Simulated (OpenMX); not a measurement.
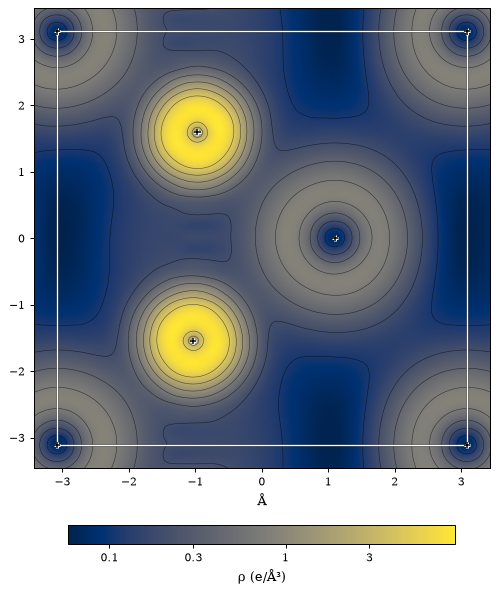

The valence pseudo-density on a plane through atoms (crosses mark nuclei in the plane).

Method: OpenMX, Kohn-Sham DFT of a periodic cell, PBE, OpenMX 2013 PBE set.

Candidates:
A. TiSe, a = 6.16 Å, b = 3.56 Å, c = 6.22 Å, α = 90.00°, β = 90.00°, γ = 90.00°. Space group Cm; changed on purpose from its base cell (atoms moved at random by about 0.05 A); not relaxed (largest force 0.5 eV/Å); computed pressure about 5 GPa in this cell.
B. AlN, a = 2.97 Å, b = 2.97 Å, c = 4.37 Å, α = 90.00°, β = 90.00°, γ = 90.00°. Space group I-4m2; a cell that goes back to a database of computed crystals (as listed there, or changed since), not necessarily the ambient phase; computed pressure about 24 GPa in this cell.
C. CsSnBr$_{3}$, a = 5.84 Å, b = 5.84 Å, c = 5.84 Å, α = 90.00°, β = 90.00°, γ = 90.00°. Space group Pm-3m; a cell that goes back to a database of computed crystals (as listed there, or changed since), not necessarily the ambient phase.

Q: Which system is this?

A: Candidate A: TiSe on the (010) plane of the conventional cell, which holds Se and Ti. Ti–Se (2.58 Å): ρ is about 0.35 e/Å³ halfway. Ti–Se (2.64 Å): ρ at the midpoint is about 0.31 e/Å³, with its minimum of 0.28 e/Å³ about 1.2 Å from Ti.

Wall times: PBE band structure (2 runs, 2 to 5 atoms), 89 s to 4.8 min each; PBE single point (4 atoms), 5 min. They ran on one thread of various AMD EPYC, Arm Neoverse and Intel Xeon processors. Launch command of the longest: `openmx TiSe.dat -nt 1 > TiSe.std`. This isn't a like-for-like benchmark. The hosts were shared with other jobs.
